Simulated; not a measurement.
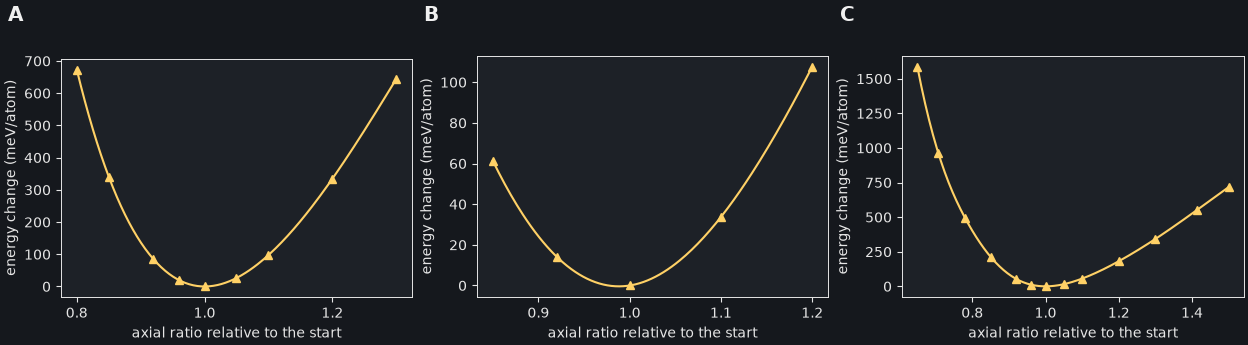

Each panel shows the energy change against relative axial ratio for one of these solids: Al₂O₃, P-3m1 (No. 164), 11.9 Å³/atom, path axial; SnS, Cmcm (No. 63), 24.9 Å³/atom, path axial; SnSe, Fm-3m (No. 225), 27.3 Å³/atom, path tetragonal.

Method: deformation of a crystal at fixed volume, lengths along the axis scaled against those across it, fractional coordinates fixed, by plane-wave density functional theory with PAW datasets, free energies less that of the undisturbed cell, pressure positive in compression; scalar-relativistic. Level: PBE with D3(BJ), no spin polarisation.

Match the panels to the solids.

A is Al₂O₃ (energy change from 0 meV/atom to 673 meV/atom); B is SnS (energy change from 0 meV/atom to 108 meV/atom); C is SnSe (energy change from 0 meV/atom to 1587 meV/atom).

For Al₂O₃, limits of the calculation: gap closes along the scan on a mesh chosen for the insulator; reference crystal is not relaxed; the atomic fractions, and in a volume scan the shape, are frozen while scaling, which makes layered, chain and framework solids too stiff.

For SnS, limits of the calculation: gap closes along the scan on a mesh chosen for the insulator; reference crystal is not relaxed; the atomic fractions, and in a volume scan the shape, are frozen while scaling, which makes layered, chain and framework solids too stiff.

For SnSe, limits of the calculation: gap closes along the scan on a mesh chosen for the insulator; reference crystal is not relaxed.

Time and hardware: 26 of the runs behind this (PBE+D3(BJ) single point; inputs of 2 to 5 atoms) took 2.5 to 15 s of wall time each (median 6 s), on one thread (processor not recorded). The program was a development build.
